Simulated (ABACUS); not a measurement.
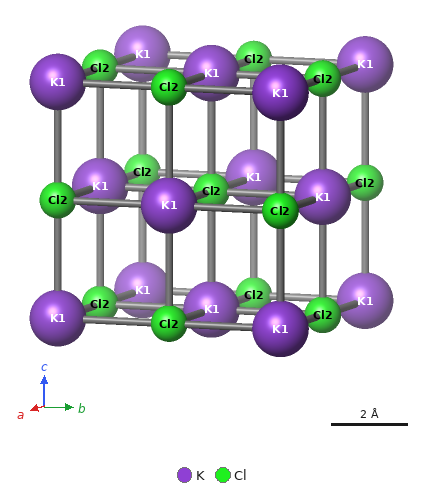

The structure as given in the input (ball-and-stick view of the cell 4 times as large as that of the calculation, set on its symmetry axes, seen slightly off an axis; atoms are numbered from 1 in the order of the input). Near neighbours in the crystal (not all of them lie inside the picture): K has 6 Cl at 3.15 Å; Cl has 6 K at 3.15 Å.

# KCl: geometry relaxation (part 1 of 2)

- system: KCl (2 atoms in the cell)
- method: Kohn-Sham DFT of a periodic cell, r2SCAN, SG15 ONCV 1.2 PBE, no spin polarisation (ABACUS 3.10.1)

The structure derives from an entry of the Crystallography Open Database.

Input file
```
INPUT_PARAMETERS
suffix              KCl
calculation         cell-relax
basis_type          pw
pseudo_dir          ./
symmetry            1
dft_functional      MGGA_X_R2SCAN+MGGA_C_R2SCAN
ecutwfc             86
pseudo_rcut         10
nspin               1
nbands              12
ks_solver           dav
smearing_method     fd
smearing_sigma      0.00367493
scf_thr             1e-08
scf_nmax            100
mixing_type         broyden
mixing_beta         0.7
cal_force           1
cal_stress          1
mixing_tau          1
relax_nmax          60
force_thr_ev        0.02
relax_method        cg
out_stru            1
stress_thr          0.5
kpar                4
```

File STRU
```
ATOMIC_SPECIES
K 39.0983 K_ONCV_PBE-1.2.upf
Cl 35.4500 Cl_ONCV_PBE-1.2.upf

LATTICE_CONSTANT
1.8897261246

LATTICE_VECTORS
0.0000000000 3.1464700000 3.1464700000
3.1464700000 0.0000000000 3.1464700000
3.1464700000 3.1464700000 0.0000000000

ATOMIC_POSITIONS
Cartesian

K
0.0
1
0.0000000000 0.0000000000 0.0000000000 1 1 1

Cl
0.0
1
3.1464700000 3.1464700000 3.1464700000 1 1 1
```

File KPT
```
K_POINTS
0
Gamma
4 4 4 0 0 0
```

Run on 4 threads of Intel Xeon @ 2.90GHz (Ice Lake), 16 GiB of memory available, shared host.

Launched with:
```bash
OMP_NUM_THREADS=1 mpirun -np 4 abacus > log
```

What the program printed
```
ABACUS v3.10.1

               Atomic-orbital Based Ab-initio Computation at UStc

 ------------------------------------------------------------------------------------

 READING GENERAL INFORMATION
                           global_out_dir = OUT.KCl/
                           global_in_card = INPUT
                               pseudo_dir = ./
                              orbital_dir =
                                    DSIZE = 4
                                    GSIZE = 1

 READING UNITCELL INFORMATION
                                    ntype = 2
                  lattice constant (Bohr) = 1.88973
              lattice constant (Angstrom) = 1

 READING ATOM TYPE 1
                               atom label = K
                      L=0, number of zeta = 1
                      L=1, number of zeta = 1
                      L=2, number of zeta = 1
             number of atom for this type = 1

 READING ATOM TYPE 2
                               atom label = Cl
                      L=0, number of zeta = 1
                      L=1, number of zeta = 1
                      L=2, number of zeta = 1
             number of atom for this type = 1

                        TOTAL ATOM NUMBER = 2
CARTESIAN COORDINATES ( UNIT =       1.889726124600 Bohr ).
    atom                   x                   y                   z     mag                  vx                  vy                  vz
tauc_K1            0.0000000000        0.0000000000        0.0000000000  0.0000        0.0000000000        0.0000000000        0.0000000000
tauc_Cl1            3.1464700000        3.1464700000        3.1464700000  0.0000        0.0000000000        0.0000000000        0.0000000000

                          Volume (Bohr^3) = 420.434
                             Volume (A^3) = 62.3018

 Lattice vectors: (Cartesian coordinate: in unit of a_0)
                   +0            +3.14647            +3.14647
             +3.14647                  +0            +3.14647
             +3.14647            +3.14647                  +0
 Reciprocal vectors: (Cartesian coordinate: in unit of 2 pi/a_0)
            -0.158908           +0.158908           +0.158908
            +0.158908           -0.158908           +0.158908
            +0.158908           +0.158908           -0.158908
 The esolver type has been set to : ksdft_pw

                PAO radial cut off (Bohr) = 10

 Read in pseudopotential file is K_ONCV_PBE-1.2.upf
                     pseudopotential type = NC
          exchange-correlation functional = PBE
                 nonlocal core correction = 0
                        valence electrons = 9
                                     lmax = 2
                           number of zeta = 0
                     number of projectors = 6
                           L of projector = 0
                           L of projector = 0
                           L of projector = 1
                           L of projector = 1
                           L of projector = 2
                           L of projector = 2
 XC functional updated to : MGGA_X_R2SCAN+MGGA_C_R2SCAN
          exchange-correlation functional = MGGA_X_R2SCAN+MGGA_C_R2SCAN
                PAO radial cut off (Bohr) = 10

 Read in pseudopotential file is Cl_ONCV_PBE-1.2.upf
                     pseudopotential type = NC
          exchange-correlation functional = PBE
                 nonlocal core correction = 0
                        valence electrons = 7
                                     lmax = 1
                           number of zeta = 0
                     number of projectors = 4
                           L of projector = 0
                           L of projector = 0
                           L of projector = 1
                           L of projector = 1
 XC functional updated to : MGGA_X_R2SCAN+MGGA_C_R2SCAN
          exchange-correlation functional = MGGA_X_R2SCAN+MGGA_C_R2SCAN
     initial pseudo atomic orbital number = 0

 SETUP THE ELECTRONS NUMBER
             electron number of element K = 9
       total electron number of element K = 9
            electron number of element Cl = 7
      total electron number of element Cl = 7
            AUTOSET number of electrons:  = 16
                           occupied bands = 8
                                   NBANDS = 12
                                   NLOCAL = 18

%%%%%%%%%%%%%%%%%%%%%%%%%%%%%%%%%%%%%%%%%%%%%%%%%%%%%%%%%%%%%%%%%%%%%%%%%%%%%%%%%%%%%%%%%%%%%%%%%%%%%%%%%%
 Warning: the number of valence electrons in pseudopotential > 1 for K: [Ar] 4s1
 Pseudopotentials with additional electrons can yield (more) accurate outcomes, but may be less efficient.
 If you're confident that your chosen pseudopotential is appropriate, you can safely ignore this warning.
%%%%%%%%%%%%%%%%%%%%%%%%%%%%%%%%%%%%%%%%%%%%%%%%%%%%%%%%%%%%%%%%%%%%%%%%%%%%%%%%%%%%%%%%%%%%%%%%%%%%%%%%%%

 SETUP THE PLANE WAVE BASIS
 energy cutoff for charge/potential (unit:Ry) = 344
            fft grid for charge/potential = [ 50, 50, 50 ]
                        fft grid division = [ 1, 1, 1 ]
        big fft grid for charge/potential = [ 50, 50, 50 ]
                                     nbxx = 125000
                                     nrxx = 125000

 SETUP PLANE WAVES FOR CHARGE/POTENTIAL
                    number of plane waves = 45239
                         number of sticks = 1663

 PARALLEL PW FOR CHARGE/POTENTIAL
     PROC   COLUMNS(POT)             PW
        1           1663          45239
 --------------- sum -------------------
        1           1663          45239
                            number of |g| = 414
                                  max |g| = 31.1103
                                  min |g| = 0

----------- Double Check Mixing Parameters Begin ------------
mixing_type: broyden
mixing_beta: 0.7
mixing_gg0: 1
mixing_gg0_min: 0.1
mixing_ndim: 8
----------- Double Check Mixing Parameters End ------------

 LATTICE VECTORS: (CARTESIAN COORDINATE: IN UNIT OF A0)
                   +0            +3.14647            +3.14647
             +3.14647                  +0            +3.14647
             +3.14647            +3.14647                  +0
                       right hand lattice = 1
                                   NORM_A = 4.44978
                                   NORM_B = 4.44978
                                   NORM_C = 4.44978
                           ALPHA (DEGREE) = 60
                           BETA  (DEGREE) = 60
                           GAMMA (DEGREE) = 60

 The lattice vectors have been changed (STRU_SIMPLE.cif)

(for optimal symmetric configuration:)
                             BRAVAIS TYPE = 3
                     BRAVAIS LATTICE NAME = 03. Cubic F (face-centered)
                                    ibrav = 3
                                    IBRAV = 3
                                  BRAVAIS = FACE CENTERED CUBIC
                       LATTICE CONSTANT A = 6.29294
Original cell was already a primitive cell.
                        ROTATION MATRICES = 48
              PURE POINT GROUP OPERATIONS = 48
                   SPACE GROUP OPERATIONS = 48
                              POINT GROUP = O_h
               POINT GROUP IN SPACE GROUP = O_h

 SETUP K-POINTS
                                    nspin = 1
                   Input type of k points = Monkhorst-Pack(Gamma)
                                   nkstot = 64
                       right hand lattice = 1
(for reciprocal lattice: )
                             BRAVAIS TYPE = 2
                     BRAVAIS LATTICE NAME = 02. Cubic I (body-centered)
                                    ibrav = 2
                       right hand lattice = 1
(for k-lattice: )
                             BRAVAIS TYPE = 2
                     BRAVAIS LATTICE NAME = 02. Cubic I (body-centered)
                                    ibrav = 2
                       right hand lattice = 1
                        ROTATION MATRICES = 48
                               nkstot_ibz = 8
K-POINTS REDUCTION ACCORDING TO SYMMETRY
     IBZ    DIRECT_X    DIRECT_Y    DIRECT_Z  WEIGHT  ibz2bz
       1  0.00000000  0.00000000  0.00000000  0.0156       0
       2  0.25000000  0.25000000  0.25000000  0.1250       1
       3  0.50000000  0.50000000  0.50000000  0.0625       2
       4  0.25000000  0.25000000  0.00000000  0.0938       5
       5  0.50000000  0.50000000  0.25000000  0.3750       6
       6  0.50000000  0.25000000  0.25000000  0.1875       7
       7  0.50000000  0.50000000  0.00000000  0.0469      10
       8  0.50000000  0.25000000 -0.25000000  0.0938      27

                               nkstot now = 8
[... K-POINTS DIRECT COORDINATES: 8 rows ...]

           k-point number in this process = 2
       minimum distributed K point number = 2
[... stars of the k points ...]

[... K-POINTS CARTESIAN COORDINATES: 2 rows ...]

[... K-POINTS DIRECT COORDINATES: 2 rows ...]

 SETUP PLANE WAVES FOR WAVE FUNCTIONS
     energy cutoff for wavefunc (unit:Ry) = 86
              fft grid for wave functions = [ 50, 50, 50 ]
                    number of plane waves = 6081
                         number of sticks = 439

 PARALLEL PW FOR WAVE FUNCTIONS
     PROC   COLUMNS(POT)             PW
        1            439           6081
 --------------- sum -------------------
        1            439           6081

 SETUP NONLOCAL PSEUDOPOTENTIALS IN PLANE WAVE BASIS
 K non-local projectors:
 projector 1 L=0
 projector 2 L=0
 projector 3 L=1
 projector 4 L=1
 projector 5 L=2
 projector 6 L=2
 Cl non-local projectors:
 projector 1 L=0
 projector 2 L=0
 projector 3 L=1
 projector 4 L=1
      TOTAL NUMBER OF NONLOCAL PROJECTORS = 26

 Init Non-Local PseudoPotential table :
 Init Non-Local-Pseudopotential done.

                                     npwx = 5769

 -------------------------------------------
 STEP OF RELAXATION : 1
 -------------------------------------------
                                 init_chg = atomic

 PW ALGORITHM --------------- ION=   1  ELEC=   1--------------------------------

 Density error is 0.162188732316
                          Error Threshold = 0.01
----------------------------------------------------------
     Energy           Rydberg                 eV
----------------------------------------------------------
 E_KohnSham     -87.3696921637       -1188.7256459317
 E_Harris       -87.8627398336       -1195.4339036283
 E_Fermi        0.1971448152         2.6822928177
----------------------------------------------------------

 PW ALGORITHM --------------- ION=   1  ELEC=   2--------------------------------

 Density error is 0.00910884580869
                          Error Threshold = 0.00101367957698
----------------------------------------------------------
     Energy           Rydberg                 eV
----------------------------------------------------------
 E_KohnSham     -87.4119551395       -1189.3006632172
 E_Harris       -87.4353262067       -1189.6186429004
 E_Fermi        0.1390131978         1.8913715873
----------------------------------------------------------

 PW ALGORITHM --------------- ION=   1  ELEC=   3--------------------------------

 Density error is 0.0011629181502
                          Error Threshold = 5.69302863043e-05
----------------------------------------------------------
     Energy           Rydberg                 eV
----------------------------------------------------------
 E_KohnSham     -87.4146743864       -1189.3376604702
 E_Harris       -87.4255785227       -1189.4860188553
 E_Fermi        0.1448466742         1.9707401055
----------------------------------------------------------

 PW ALGORITHM --------------- ION=   1  ELEC=   4--------------------------------

 Density error is 7.50284831693e-05
                          Error Threshold = 7.26823843873e-06
----------------------------------------------------------
     Energy           Rydberg                 eV
----------------------------------------------------------
 E_KohnSham     -87.4150422129       -1189.3426650062
 E_Harris       -87.4305828357       -1189.5541060272
 E_Fermi        0.1405569633         1.9123755947
----------------------------------------------------------

 PW ALGORITHM --------------- ION=   1  ELEC=   5--------------------------------
```
